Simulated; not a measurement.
Consider W₃O.

```xyz
8
Lattice="4.8313 0.0000 0.0000 0.0000 4.8313 0.0000 0.0000 0.0000 4.8313" Properties=species:S:1:pos:R:3 pbc="T T T"
W     2.4157    3.6235    0.0000
W     0.0000    2.4157    3.6235
W     1.2078    0.0000    2.4157
W     2.4157    1.2078    0.0000
W     0.0000    2.4157    1.2078
W     3.6235    0.0000    2.4157
O     2.4157    2.4157    2.4157
O     0.0000    0.0000    0.0000
```

Space group Pm-3n; a structure from a database of computed crystals, not necessarily the ambient phase.

The calculation used DFT PBEsol, scalar-relativistic, plane waves, PAW.

### What can the converged valence pseudo-density and electron localisation function tell about the bonding?

W–W (2.42 Å): ρ at the midpoint is about 0.73 e/Å³; the ELF is about 0.40 at the midpoint.
W–O (2.70 Å): ρ at the midpoint is about 0.22 e/Å³; the ELF is about 0.10 at the midpoint: no localised pair shows between them.

### Does the calculation give a band gap?

It has no gap at the Fermi level in this calculation; for some compounds with open d or f shells that is a failure of the functional, or of the magnetic order tried, and not a property.

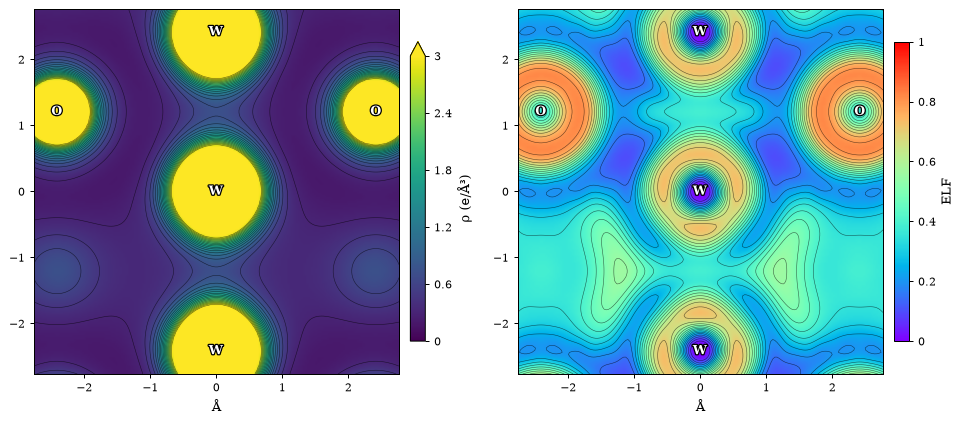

Computed valence pseudo-density and electron localisation function on the (100) plane of the conventional cell, in this order. 

The density is the valence pseudo-density of a PAW calculation; it isn't the true density close to the nuclei.

Time and hardware: a run of the PBEsol single point behind this (8 atoms in its input) took 26 s on 2 threads of Intel Xeon at 2.5 GHz (Skylake/Cascade Lake), with a peak memory of 0.52 GiB. The command was `dft run input.yaml --threads 2 --pin off --max-ram 5120MiB --backend cpu --events-out ev --progress --plain --runs-dir out`. The host was shared, so the time is rough. The program was a development build.
